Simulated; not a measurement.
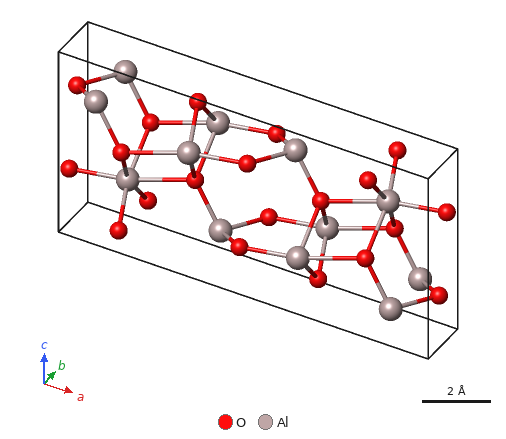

The figure gives a ball-and-stick picture of the atoms, viewed slightly off an axis. The edges of the conventional unit cell are marked.

The lattice constants are a = 11.748 Å, b = 2.898 Å, c = 5.599 Å, α = 90.00°, β = 103.79°, γ = 90.00°.

Counted as bonded: Al–O up to 2.25 Å (cut-off distances).

The composition is Al₂O₃.

Q: To which lattice type does it belong?

A: Base-centred monoclinic.

Q: Which space group does it belong to?

A: C2/m (No. 12), with O on 4i, O on 4i, O on 4i, Al on 4i and Al on 4i.

Q: Describe the connectivity.

A: The bonds build a three-dimensional framework.

Note that this is a structure as deposited in the Crystallography Open Database, scaled to 98.8 % of the listed volume, and that it hasn't been relaxed. It was the input of a calculation with the program.

At this level of theory the cell isn't at rest (compressed, at 4 GPa and force components up to 1.9 eV/Å), so its distances can differ from those at equilibrium, the more so the softer the solid.

Run time: the run behind this (10 atoms in its input) needed 15 s of wall time on one thread (processor not recorded). The program was a development build.
